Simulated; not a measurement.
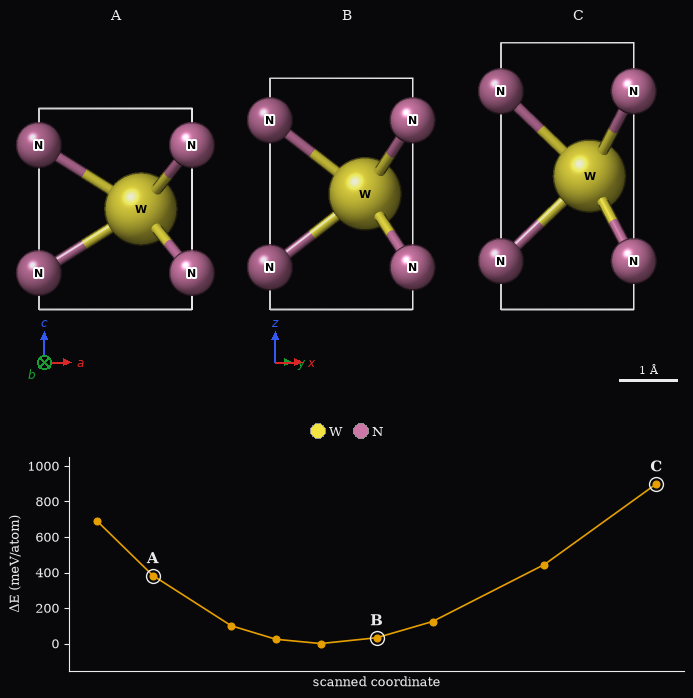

A scan of a crystal of WN2 (P-6m2) along one coordinate. x, y and z are the Cartesian axes of the input. Style: ball-and-stick. Shown: the cell of the calculation, along the b axis.

The calculation used DFT PBEsol, scalar-relativistic, plane waves, PAW. Set-up: plane-wave cutoff 420 eV; k-point mesh 12 × 12 × 8; occupations gaussian; smearing width 0.05 eV; no spin polarisation. Energies (free energies at the smearing named) are counted from the cell as listed in its source, which wasn't relaxed.

**Which coordinate changes from frame to frame?**

The ratio of the cell's length along z to its lengths across, counted as 1 for the reference, is changed at fixed volume (a c/a path), with the atoms kept at their fractional coordinates. In the frames the relative ratio is 0.85 (A), 1.05 (B), 1.30 (C). The lowest computed point lies at the relative ratio 1.00 (0 meV/atom). The unrelaxed reference is under a pressure of −6.1 GPa. The distortion keeps the space group P-6m2. At the relative ratio 1.30 the cell of the drawing goes a 2.916 → 2.672 Å, b 2.916 → 2.672 Å, c 3.901 → 4.647 Å. The band gap on the mesh, 1.13 eV in the reference, closes at 0.80, 0.85, 1.20, 1.30.

Timing: 9 of the runs behind this (PBEsol single point; inputs of 3 atoms) took 3.4 to 5 s of wall time each (median 3.7 s), on one thread of Intel Xeon Platinum 8259CL (Skylake/Cascade Lake). Launch command: `dft run input.yaml --threads 1 --pin off --max-ram 2560MiB --backend cpu --events-out ev --progress --plain --runs-dir out`. The hosts were shared with other jobs. The program was a development build.
